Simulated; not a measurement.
```
CELL_PARAMETERS angstrom
2.53579 0.00000 0.00000
-1.26789 2.19606 0.00000
0.00000 0.00000 22.61107
ATOMIC_POSITIONS crystal
Ni 0.00000 0.00000 0.25437
Ni 0.66667 0.33333 0.58770
Ni 0.33333 0.66667 0.92103
Ni 0.33333 0.66667 0.16667
Ni 0.00000 0.00000 0.50000
Ni 0.66667 0.33333 0.83333
Ni 0.66667 0.33333 0.07897
Ni 0.33333 0.66667 0.41230
Ni 0.00000 0.00000 0.74563
Si 0.00000 0.00000 0.00000
Si 0.66667 0.33333 0.33333
Si 0.33333 0.66667 0.66667
```

Space group R-3m; a cell that goes back to a database of computed crystals (as listed there, or changed since), not necessarily the ambient phase; computed pressure about 5 GPa in this cell; the program warned that a starting moment wasn't kept; spin-polarised.

The calculation used Kohn-Sham DFT of a periodic cell, PBEsol, built-in PAW.

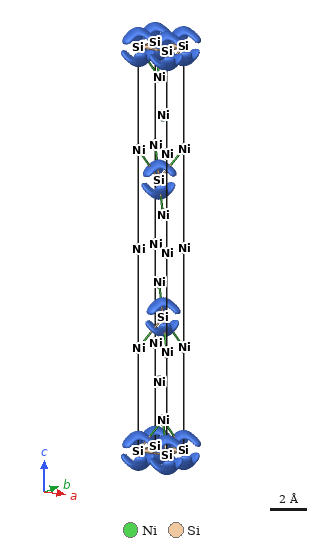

SiNi3. Isosurface of the ELF at 0.6 (blue), seen slightly off an axis. Only the valence region is drawn (cores and ρ < 0.01 e/Å³ removed). Sticks mark near contacts.

### Describe the localisation domains.

The ELF exceeds this value in six regions wrapped around Si (the valence shell of each), counted in one cell of 12 atoms. Any copies at cell faces, edges or corners count once. Profiles from the grid: Si–Ni (2.31 Å): the ELF peaks at about 0.65 between the atoms. Si–Si (2.54 Å): the ELF peaks at about 0.55 in the valence shell of Si, 1.0 Å from its nucleus, and is about 0.55 at the midpoint.

Timing: the PBEsol cell relaxation behind this (4 atoms in its input) took 2.3 min (wall time) on 2 threads of Intel Xeon 6975P-C (Granite Rapids), with a peak memory of 0.74 GiB. Launch command: `dft run input.yaml --threads 2 --pin off --max-ram 5632MiB --backend cpu --events-out ev --progress --plain --runs-dir out`. The host was shared, so the time is rough. The program was a development build.
